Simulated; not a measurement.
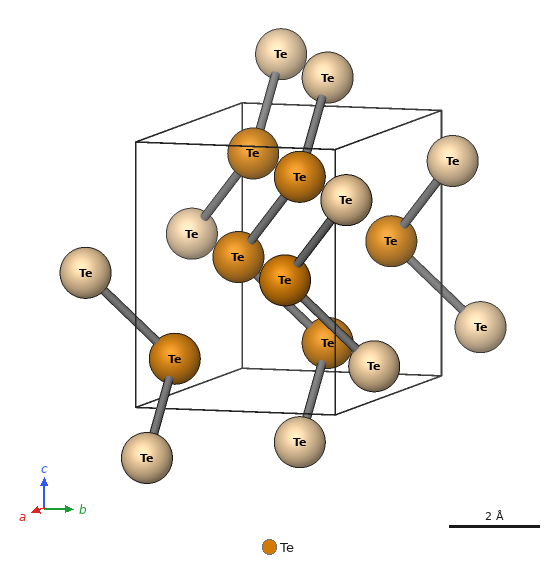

View slightly off an axis, drawn as a ball-and-stick model. The parallelepiped is the conventional unit cell. Atoms just outside the outline that bond to atoms inside are added, in fainter colours.

Te, space group C2 (No. 5), a = 7.744 Å, b = 4.662 Å, c = 5.949 Å, α = 90.00°, β = 90.00°, γ = 90.00°. Source of the structure: a structure listed in the Materials Project. The cell was then strained or its atoms displaced on purpose. The program was used for an electronic-structure calculation on it.

This one geometry was computed with an electronic-structure code (DFT, plane waves, PAW) at three levels of theory: r2SCAN, HSE06 and PBE.

> Which level gives the highest pressure at this volume, and what does that say about its equilibrium volume?

Highest: PBE (0.7 GPa), which points to the largest equilibrium volume. Lowest, with the smallest volume: HSE06 (-0.9 GPa). Levels within 0.5 GPa of each other can't be told apart.

> How does the band gap change with the level of theory?

PBE: a gap of 0.23 eV, indirect, though the smallest direct gap is only 10 meV larger; r2SCAN: a gap of 0.41 eV, indirect; HSE06: a gap of 0.70 eV, indirect.

> Collect the results in a table.

| level | cutoff (eV) | k-mesh of the run's cell | gap (eV) | pressure (GPa) |
| --- | --- | --- | --- | --- |
| r2SCAN | 500 | 6×6×4 | 0.41 | 0.1 |
| HSE06 | 420 | 6×6×4 | 0.70 | -0.9 |
| PBE | 420 | 6×6×4 | 0.23 | 0.7 |

Gaps are taken on the k-mesh, the band path or extra points of each run.

Wall-clock times with 3 atoms in the input: PBE single point, 5.3 s; r2SCAN single point, 12 s; HSE06 single point, 3.2 min. They ran on 4 threads of Arm Neoverse V1. Launch command: `dft run input.yaml --threads 4 --pin off --max-ram 5529MiB --backend cpu --events-out ev --progress --plain --runs-dir out`. The times give a sense of scale, and aren't a controlled comparison. The hosts were shared with other jobs. The program was a development build.
